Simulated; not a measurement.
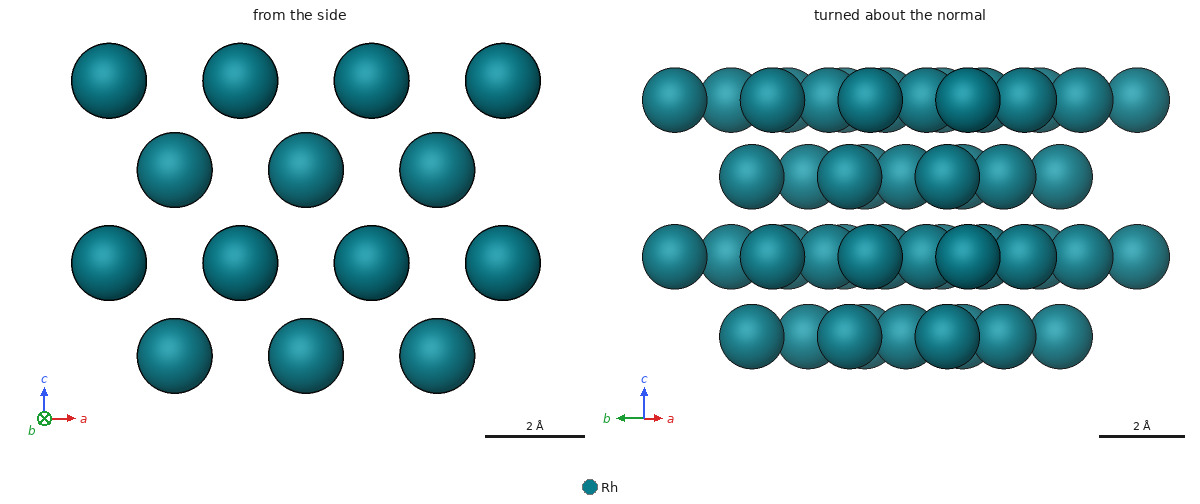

A spheres-only picture of a periodic slab, seen from the side and turned about the normal. The surface normal points up in side views; the vacuum is left out. 3×3 cells are drawn in the plane, with atoms at the edges repeated.

The cell holds 4 Rh. The slab was cut from bulk Rh (Fm-3m).

**How far does the slab extend along the normal?**

About 6 Å from the lowest to the highest atom.

**Write the layer sequence, upper face first.**

Four planes: Rh / Rh / Rh / Rh.

**Which lattice plane is parallel to the surface?**

(1 0 0).

Setup: DFT PBEsol, scalar-relativistic, plane waves, PAW; E_cut = 420 eV, k-point mesh 11×11×1, Gaussian smearing of 0.1 eV, no spin polarisation.

**How much energy takes an electron from the Fermi level to the vacuum on each side?**

5.23 eV on both faces.

It goes back to a structure as deposited in the Crystallography Open Database, from which, or from its relaxed cell, a slab was cut. The atoms were relaxed in a fixed cell with DFT PBEsol, scalar-relativistic, plane waves, PAW, but for two held in place.

Time and hardware: a run of the PBEsol relaxation behind this (4 atoms in its input) needed 80 s of wall time on one thread of Intel Xeon at 2.7 GHz, with a peak memory of 0.43 GiB. The host was shared, and the program was a development build.
